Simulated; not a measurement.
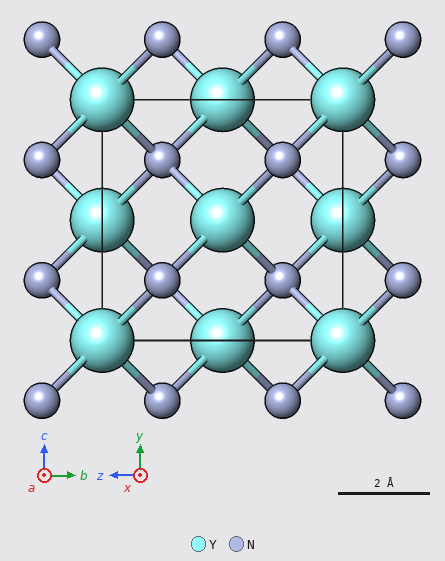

A scan of crystalline YN (F-43m): the ratio of the cell's length along z to its lengths across, counted as 1 for the reference, is changed at fixed volume (a tetragonal or Bain path), with the atoms kept at their fractional coordinates. x, y and z are the Cartesian axes of the input. The picture shows the reference cell. A ball-and-stick model of the conventional cell (4 times the calculation's cell), seen along the a axis. Lengths and directions refer to the drawn axes.

Theory: DFT PBE, scalar-relativistic, plane waves, PAW. Set-up: plane-wave cutoff 420 eV; k-point mesh 10 × 10 × 10; occupations gaussian; smearing width 0.05 eV; no spin polarisation. Energies (free energies at the smearing named) are counted from the cell as listed in its source, which wasn't relaxed.

```
CELL_PARAMETERS angstrom
0.00000 2.64799 2.64799
2.64799 0.00000 2.64799
2.64799 2.64799 0.00000
ATOMIC_POSITIONS crystal
Y 0.00000 0.00000 0.00000
N 0.75000 0.75000 0.75000
```

Question: Predict the energy profile (the relative ratio: 0.650, 0.707, 0.780, 0.850, 0.920, 0.960, 1.000, 1.050, 1.100, 1.200, 1.300, 1.414, 1.500).

Answer:
```tsv
axial ratio over its reference value	ΔE (meV/atom)
0.650	86
0.707	50
0.780	29
0.850	17
0.920	6
0.960	2
1.000	0
1.050	4
1.100	17
1.200	80
1.300	203
1.414	425
1.500	646
```

Of the computed points the lowest is at the relative ratio 1.00, 0 meV/atom. At the ends of the scan the energy is 86 meV/atom (0.65) and 646 meV/atom (1.50). The unrelaxed reference is under a pressure of −1.1 GPa. The distortion takes the space group from F-43m to I-4m2. At the relative ratio 1.50 the cell of the drawing goes a 5.296 → 4.626 Å, b 5.296 → 6.940 Å, c 5.296 → 4.626 Å. The band gap on the mesh, 2.04 eV in the reference, closes at 1.50.

The computed profile:

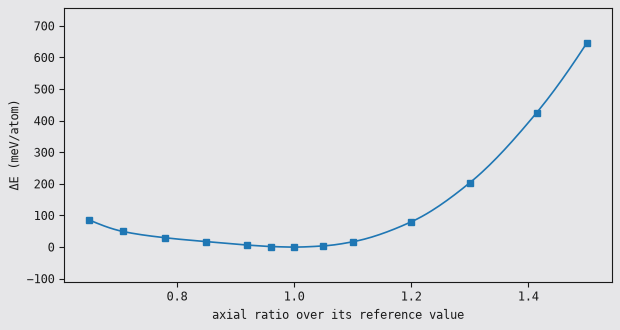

Time and hardware: 13 of the runs behind this (PBE single point; inputs of 2 atoms) took 2.1 to 4.5 s of wall time each (median 4 s), on one thread (processor not recorded). The program was a development build.
